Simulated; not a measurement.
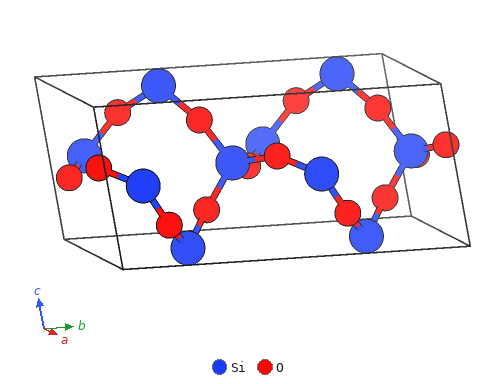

Structure drawing (ball-and-stick), viewed slightly off an axis. The edges of the conventional unit cell are marked.

Size of the cell: a = 5.04 Å, b = 10.75 Å, c = 5.04 Å, α = 90.00°, β = 120.00°, γ = 90.00°.

Sticks join O–Si up to 2.05 Å (cut-off distances).

The composition is SiO₂.

> State the space group and its number.

P2 (No. 3).

> What are the neighbours of Si?

Each Si has four O in a distorted tetrahedral arrangement at about 1.5 to 1.6 Å.

> What lies around O?

Two Si in a bent arrangement at about 1.5 to 1.6 Å.

> How far does the bonding extend?

The bonds build a three-dimensional framework.

The model was built from a structure listed in the Materials Project. The crystal was then opened or pressed together across a cut. An electronic-structure calculation with the program was run on it.

At this level of theory the run's own cell isn't at rest (compressed, at 7 GPa and forces up to 8.8 eV/Å), so its distances can differ from those at equilibrium, the more so the softer the solid.

The LDA single point behind this (18 atoms in its input) took 5.7 s (wall time) on 2 threads of AMD EPYC 9R45 (Zen 5), with a peak memory of 0.66 GiB. Command: `dft run input.yaml --threads 2 --pin off --max-ram 5120MiB --backend cpu --events-out ev --progress --plain --runs-dir out`. The host was shared with other jobs. The program was a development build.
